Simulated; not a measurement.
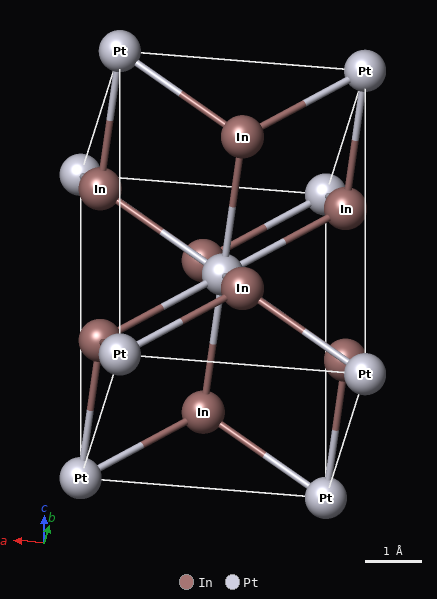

Shown here is a ball-and-stick view of the crystal, taken from a general direction. The lines enclose the simulation cell; boundary atoms appear with their images.

The input file of the run:
```yaml
crystal:
  lattice:
    - [3.1412423243, 3.1412423243, 0.0]
    - [-3.1412423243, 3.1412423243, 0.0]
    - [0.0, 0.0, 6.2824846486]
  atoms:
    - { symbol: In, position: [0.0, 0.5, 0.75] }
    - { symbol: In, position: [0.5, 0.0, 0.75] }
    - { symbol: In, position: [0.5, 0.0, 0.25] }
    - { symbol: In, position: [0.0, 0.5, 0.25] }
    - { symbol: Pt, position: [0.0, 0.0, 0.0] }
    - { symbol: Pt, position: [0.5, 0.5, 0.5] }
basis:
  ecutwfc: 420
kpoints:
  mp_grid: { grid: [8, 8, 6] }
hamiltonian:
  xc: pbe
scf:
  occupations: { method: gaussian, width: 0.1 }
output:
  forces: true
  stress: true
  eigenvalues: true
```

The calculation used DFT PBE, scalar-relativistic, plane waves, PAW, with a cutoff energy of 420 eV, k-points on an 8×8×6 grid, Gaussian smearing of 0.1 eV, no spin polarisation.

> What does the calculation say: metal or gapped?

A metal: bands cross the Fermi level.

> What pressure does the calculation give for this cell?

The computed pressure is 10.7 GPa (compressed: it would expand).

Provenance: a structure as deposited in the Crystallography Open Database. The cell was then strained or its atoms displaced on purpose. It went into a calculation with the program.

At this level of theory the run's own cell isn't at rest (compressed, at 11 GPa), so its distances can differ from those at equilibrium, the more so the softer the solid.

Run time: the PBE single point behind this (6 atoms in its input) took 17 s on one thread (processor not recorded). The program was a development build.
